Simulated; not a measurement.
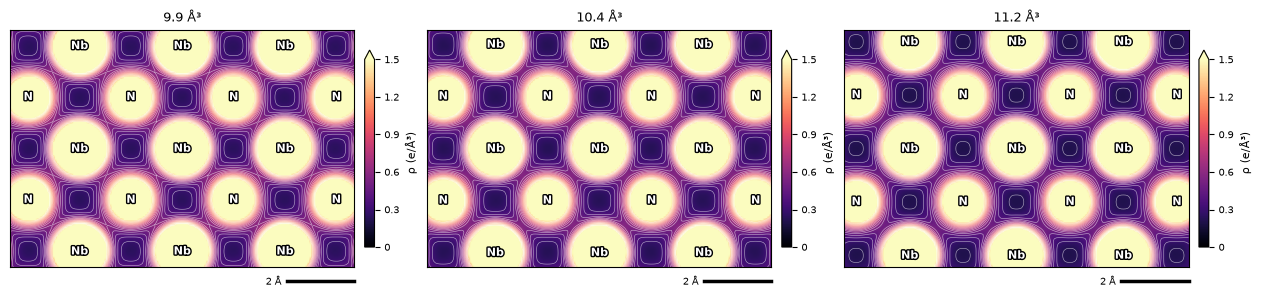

NbN. The valence charge density (pseudo) of cells scaled evenly to different volumes (given per atom above each panel), on the (011) plane of each (indices in the axes of the cell below), at one length scale and on one colour scale.

Computed with an electronic-structure code, DFT, PBE, PAW with the program's default frozen-core files, scalar-relativistic.

In a PAW calculation such maps are meaningful between the atoms, not at the nuclei.

The largest cell:

```xyz
2
Lattice="0.0000 2.2375 2.2375 2.2375 0.0000 2.2375 2.2375 2.2375 0.0000" Properties=species:S:1:pos:R:3 pbc="T T T"
Nb    2.2375    2.2375    2.2375
N     0.0000    0.0000    0.0000
```

| volume (Å³/atom) | Nb–N contact in the plane (Å) | ρ at its midpoint (e/Å³) | pressure (GPa) | 
| --- | --- | --- | --- |
| 9.94 | 2.150 | 0.607 | 30.7 | 
| 10.36 | 2.180 | 0.569 | 14.2 | 
| 10.57 | 2.194 | ? | ? | 
| 11.20 | 2.238 | 0.502 | −10.2 | 

**Estimate the missing row, and compare with the calculation.**

Over the known rows ln ρ falls by 2.16 per Å of Nb–N distance (a least-squares line), which gives 0.552 e/Å³ at 2.194 Å; the calculation gives 0.551 e/Å³. For the pressure, a straight line in volume between the neighbouring rows gives 8.1 GPa; the calculation gives 7.1, lower because pressure rises ever faster on compression.

Timing: 4 timed runs behind this (inputs of 2 atoms) took 4.1 to 14 s of wall time each, on one thread of Arm Neoverse V1. Launch command: `dft run input.yaml --threads 1 --pin off --max-ram 2048MiB --backend cpu --events-out ev --progress --plain --runs-dir out`. The hosts were shared, and the program was a development build.
